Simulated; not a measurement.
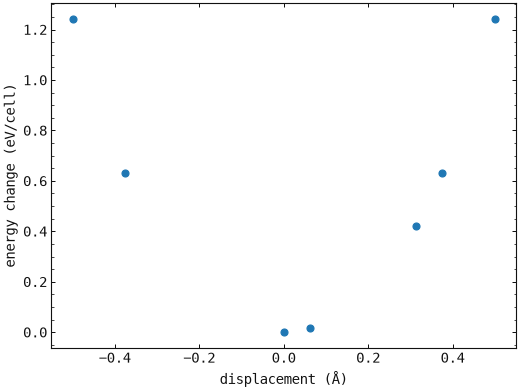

The picture above shows the energy change against displacement for YS, space group Fm-3m (No. 225).

Structure:
```yaml
crystal:
  lattice:
    - [0.00000, 2.74365, 2.74365]
    - [2.74365, 0.00000, 2.74365]
    - [2.74365, 2.74365, 0.00000]
  atoms:
    - { symbol: Y, position: [0.50000, 0.50000, 0.50000] }
    - { symbol: S, position: [0.00000, 0.00000, 0.00000] }
```

How it was computed, with an electronic-structure code: all atoms of one element of a crystal moved along a line, all else fixed, by plane-wave density functional theory with PAW datasets, free energies less that of the undisturbed cell; scalar-relativistic. Level: r2SCAN, no spin polarisation.

| setting | value |
| --- | --- |
| wave cutoff | 500 eV |
| k mesh | 16×16×16 |
| occupations | Gaussian |
| smearing width | 0.15 eV |
| k shift | (0, 0, 0) (mesh steps) |
| start | as given |
| moved element | S |
| direction | (0, 0, −1) (Cartesian unit vector) |

The points at displacement −0.375, −0.125, 0.25 and 0.5 follow from computed ones by symmetry.

The points at displacement −0.2500 Å, −0.1250 Å, 0.1250 Å, 0.1875 Å, 0.2500 Å and 0.4375 Å are left out of the plot. What values does the calculation give there?

```tsv
displacement (Å)	energy change (eV/cell)
-0.2500	0.26
-0.1250	0.06
0.1250	0.06
0.1875	0.14
0.2500	0.26
0.4375	0.90
```

Note: no spin polarisation, a magnetic state may lie lower; reference crystal is not relaxed.

Timing: 9 of the runs behind this (r2SCAN single point; inputs of 2 atoms) took 10 to 38 s of wall time each (median 36 s), on one thread of Arm Neoverse V1. Launch command: `dft run input.yaml --threads 1 --pin off --max-ram 2560MiB --backend cpu --events-out ev --progress --plain --runs-dir out`. The hosts were shared, so the times are rough. The program was a development build.
